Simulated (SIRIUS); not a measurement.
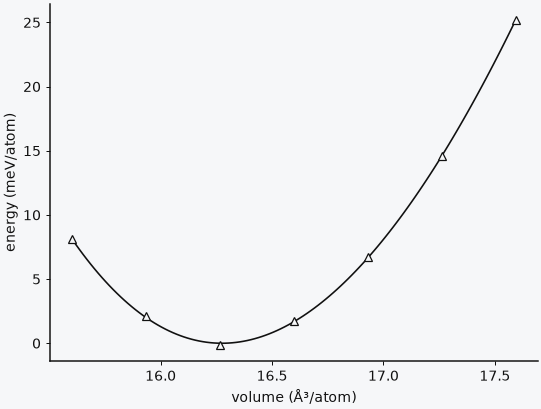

The plot gives the computed energy against volume for Cu₂Se, space group F-43m (No. 216).

Cell as given: a = 4.130 Å, b = 4.130 Å, c = 4.130 Å, α = 60.00°, β = 60.00°, γ = 60.00°; 3 atoms.

Computed with SIRIUS 7.12.0: all-electron LAPW DFT, no spin polarisation; energies at scaled volumes of the given cell, shape and fractions fixed, counted from the fit's minimum, third-order Birch-Murnaghan fit. Level: PBE.

- k mesh: 8×8×8
- occupations: Fermi–Dirac
- smearing width: 0.05 eV
- potentials: all electron FP LAPW
- program settings: basis apw+lo standard, gk cutoff 3.83 1/bohr, pw cutoff 20 1/bohr

> Give the fitted equation-of-state parameters.

A third-order Birch–Murnaghan fit gives V0 = 16.27 Å³/atom, B0 = 86.8 GPa and B′ = 4.3.

The PBE equation of state behind this (3 atoms in its input) took 14 min of wall time on one thread of Arm Neoverse V1. The host was shared with other jobs, which can slow a run.
